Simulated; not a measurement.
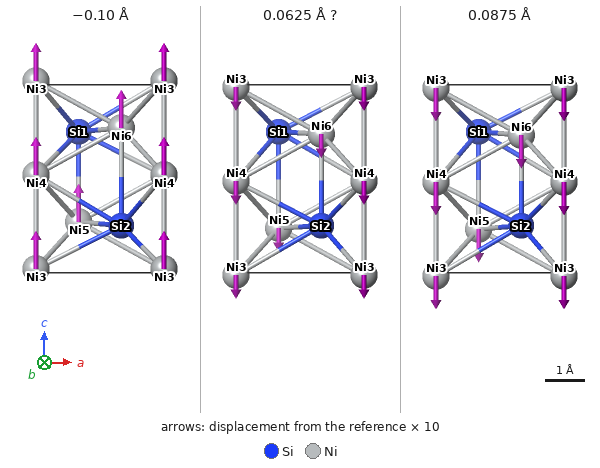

A crystal of SiNi$_{2}$ (P6_3/mmc): the whole Ni sublattice is shifted rigidly, towards the nearest copy of atom 4 (Ni) at 2.458 Å, all else fixed. A ball-and-stick model of the cell of the calculation, seen along the b axis. Purple arrows: displacements from the reference.

All numbers below come from DFT PBEsol, scalar-relativistic, plane waves, PAW. Set-up: plane-wave cutoff 420 eV; k-point mesh 12 × 12 × 10; occupations gaussian; smearing width 0.15 eV; no spin polarisation. Energies (free energies at the smearing named) are counted from the relaxed crystal.

| displacement (Å) | E − E(ref) (meV/cell) |
| --- | --- |
| −0.1000 | 27.4 |
| −0.0500 | 6.6 |
| 0.0000 | 0.0 |
| 0.0125 | 0.4 |
| 0.0250 | 1.6 |
| 0.0375 | 3.7 |
| 0.0625 | ? |
| 0.0750 | 15.1 |
| 0.0875 | 20.8 |

Q: One row is withheld. What is its energy?

A: A straight line between the two neighbours gives 11.3 meV/cell. A cubic through the four nearest rows (0.0250, 0.0375, 0.0750, 0.0875) gives, with Lagrange weights, (−0.2000)(1.6) + (0.5000)(3.7) + (1.0000)(15.1) + (−0.3000)(20.8) = 10.4 meV/cell. The calculation gives 10.4 meV/cell, so the cubic is right to the digits shown and the straight line 0.9 meV/cell too high, as the curve bends upwards here.

The whole profile:

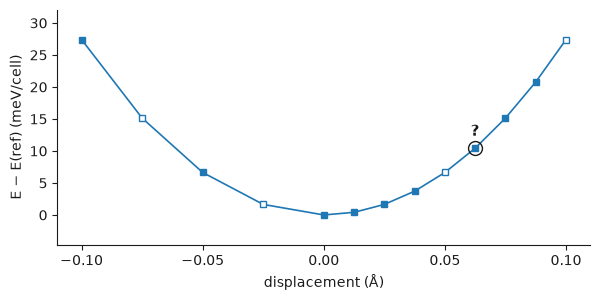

Run times: 9 of the runs behind this (PBEsol single point; inputs of 6 atoms) took 23 to 40 s of wall time each (median 26 s), on one thread of Arm Neoverse V2. Launch command: `dft run input.yaml --threads 1 --pin off --max-ram 2560MiB --backend cpu --events-out ev --progress --plain --runs-dir out`. The hosts were shared, so the times are rough. The program was a development build.
